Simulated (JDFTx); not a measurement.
**Energy of Tc along an even scaling of the cell**

System: Tc (P6₃/mmc, 2 atoms in the cell).
Method: Kohn-Sham DFT of a periodic cell, r2SCAN, SG15-PBE-1.2, no spin polarisation (JDFTx 1.7.0 (patched build)).

The 7 runs differ only in the geometry, by an even scaling of the cell at fixed fractional positions. The structure derives from an entry of the Crystallography Open Database.

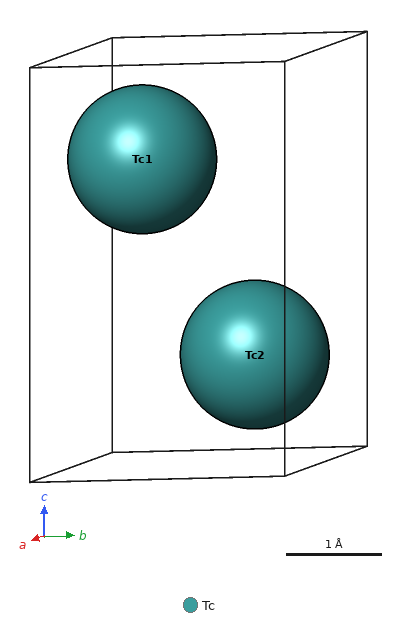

Figure 1. The structure of run 4 (spheres-only view of the cell of the calculation, seen slightly off an axis; atoms are numbered from 1 in the order of the input). An atom can appear more than once, as a periodic image.

**Input of run 4**
```
lattice \
    5.1778495815    -2.5889247907     0.0000000000 \
    0.0000000000     4.4841492746     0.0000000000 \
    0.0000000000     0.0000000000     8.3110154961
coords-type Cartesian
ion Tc     2.5889247910     1.4947164247     6.2332616221 1
ion Tc    -0.0000000003     2.9894328499     2.0777538740 1

ion-species pseudo/Tc.upf
elec-cutoff 40 320
elec-ex-corr mgga-x-r2scan mgga-c-r2scan
kpoint-folding 7 7 4
elec-smearing Fermi 0.0018374661
elec-n-bands 22
electronic-SCF nIterations 100 energyDiffThreshold 1e-09
electronic-minimize nIterations 30 energyDiffThreshold 1e-7
forces-output-coords Cartesian

dump-name run.$VAR
dump End Ecomponents EigStats BandEigs Kpoints Forces Stress
```

Command:
```bash
jdftx -c 1 -i Tc.in -o Tc.out
```

Run 6 differs from it as follows:
```diff
-    5.1778495815    -2.5889247907     0.0000000000 \
-    0.0000000000     4.4841492746     0.0000000000 \
-    0.0000000000     0.0000000000     8.3110154961
+    5.2459869951    -2.6229934975     0.0000000000 \
+    0.0000000000     4.5431580056     0.0000000000 \
+    0.0000000000     0.0000000000     8.4203835052
-ion Tc     2.5889247910     1.4947164247     6.2332616221 1
-ion Tc    -0.0000000003     2.9894328499     2.0777538740 1
+ion Tc     2.6229934978     1.5143860017     6.3152876289 1
+ion Tc    -0.0000000002     3.0287720039     2.1050958763 1
```

**Results, with one run withheld**

```tsv
run	volume per atom (Å³)	free energy per atom, from the lowest run given (meV)	pressure (GPa)
1	13.440	37.94	18.54
2	13.726	12.16	10.47
3	14.011	0.00	3.25
4	14.297	0.07	−3.25
5	14.583	11.14	−9.09
6	14.869	?	?
7	15.155	61.98	−19.06
```

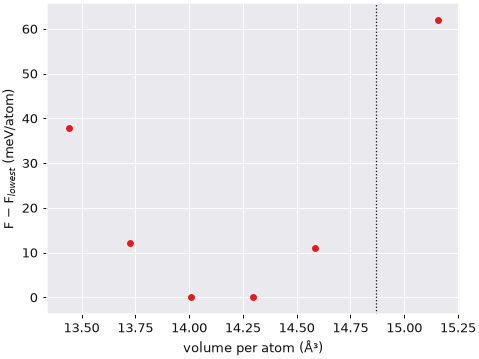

Figure 2. Free energy per atom of the runs given; the dotted line marks run 6.

What should run 6 give?

A cubic polynomial in V^(−2/3) (the Birch–Murnaghan form), fitted to the 6 runs given, misses them by at most 0.01 meV per atom. With x = V^(−2/3) − 0.17066 Å⁻², it reads F = −1.3354 − 576.36 x + 1.0946e+06 x² + 9.1595e+05 x³ (meV per atom). At run 6 it gives 32.11 meV per atom, and the run itself gives 32.11. The slope of the fit gives a pressure −dF/dV of −14.33 GPa there, and the run prints −14.34 GPa. The fit has its minimum at 14.151 Å³ per atom, where V d²F/dV² gives 322 GPa. Cell shape and fractional positions are held, so this is the stiffness under even scaling; the relaxed bulk modulus wasn't computed.

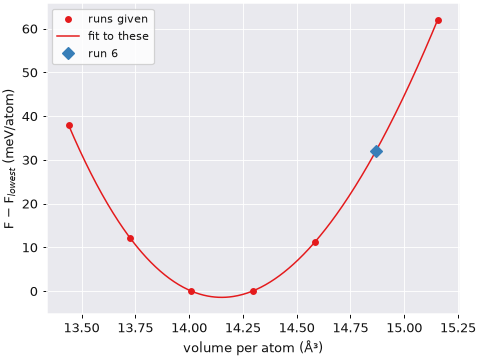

Figure 3. The fit and the withheld run.

**Some lines of the output (run 6)**
```
[...]
unit cell volume = 200.686
     Etot =     -161.2308836949277122
        F =     -161.2320432344613153
	HOMO-LUMO gap: +0.000442
	Optical gap  : +0.000688 at state 19 ( [ +0.142857 +0.428571 +0.250000 ] spin 0 )
```

Notes: Points of doubt noted for this run: coarse mesh; metagga forces on grid.

Time and hardware: 7 timed runs behind this (r2SCAN equation of state; inputs of 2 atoms) took 63 s to 3.1 min of wall time each (median 74 s), on one thread of Intel Xeon 6975P-C (Granite Rapids). The hosts were shared with other jobs, which can slow a run.
